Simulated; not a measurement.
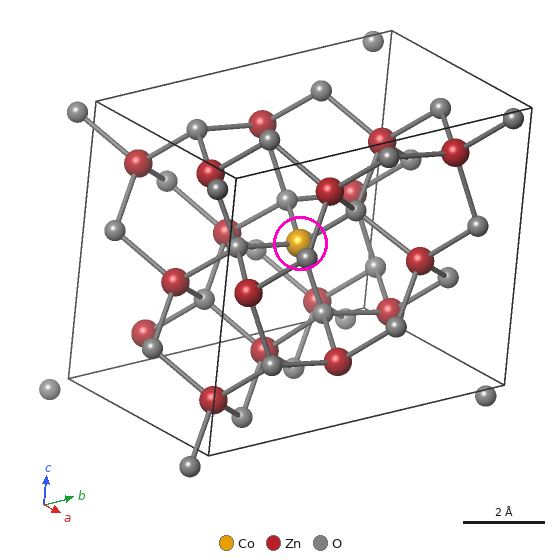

Structure drawing (ball-and-stick), viewed slightly off an axis. The parallelepiped is the supercell. The host is ZnO, in a cell of 36 sites, and the cell carries a charge of +1. A ring marks the defect's site.

Describe the defect.

Cobalt on a zinc site (a substitutional impurity). It is bonded to four O in a tetrahedral arrangement at about 1.9 Å.

The numbers come from DFT PBE, scalar-relativistic, plane waves, PAW, using E_cut = 420 eV, Brillouin-zone sampling on a 2×2×2 mesh, Gaussian smearing of 0.01 eV, collinear spins.

Is there a net moment in the defective cell?

Yes, a net moment of 4.0 μB per cell in this solution.

The atoms were relaxed in the host's cell with DFT PBE, scalar-relativistic, plane waves, PAW.

Run time: the PBE relaxation behind this (36 atoms in its input) needed 2.7 min on 4 threads of Intel Xeon 6975P-C (Granite Rapids), with a peak memory of 2.2 GiB. The machine was shared, and the program was a development build.
